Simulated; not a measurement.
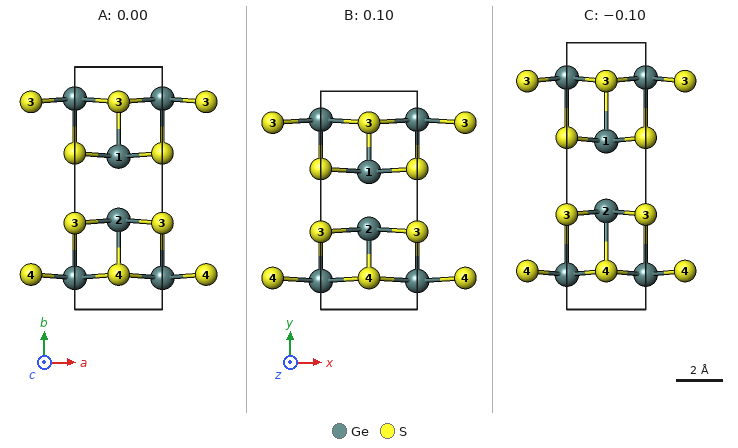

Energy scan for solid GeS (Cmcm), in which the cell is strained along x and oppositely along y, with the atoms kept at their fractional coordinates. x, y and z are the Cartesian axes of the input. Style: ball-and-stick. Shown: the conventional cell (2 times the calculation's cell), repeated 1 × 1 × 1 with one cell outlined, along the c axis. Lengths and directions refer to the drawn axes.

Level of theory: DFT PBEsol, scalar-relativistic, plane waves, PAW. (plane-wave cutoff 420 eV; k-point mesh 10 × 10 × 10; occupations gaussian; smearing width 0.03 eV; no spin polarisation). Energies (free energies at the smearing named) are counted from the relaxed crystal.

Rank the frames from lowest to highest energy.

Answer. Lowest first: A (the strain 0.00, 0.0 meV/atom), C (the strain −0.10, 122.0 meV/atom), B (the strain 0.10, 185.1 meV/atom). Over the whole scan: the lowest computed point lies at the strain 0.00 (0.0 meV/atom). The end points stand at 122.0 meV/atom (−0.10) and 185.1 meV/atom (0.10). The distortion keeps the space group Cmcm. At the strain −0.10 the cell of the drawing goes a 3.812 → 3.431 Å, b 10.551 → 11.606 Å. The band gap on the mesh, 0.19 eV in the reference, closes at −0.10, −0.05.

Cost: 6 of the runs behind this (PBEsol single point; inputs of 4 atoms) took 12 to 23 s of wall time each (median 18 s), on 1 to 2 threads of Arm Neoverse V2 or Intel Xeon Platinum 8259CL (Skylake/Cascade Lake). The hosts were shared, so the times are rough. The program was a development build.
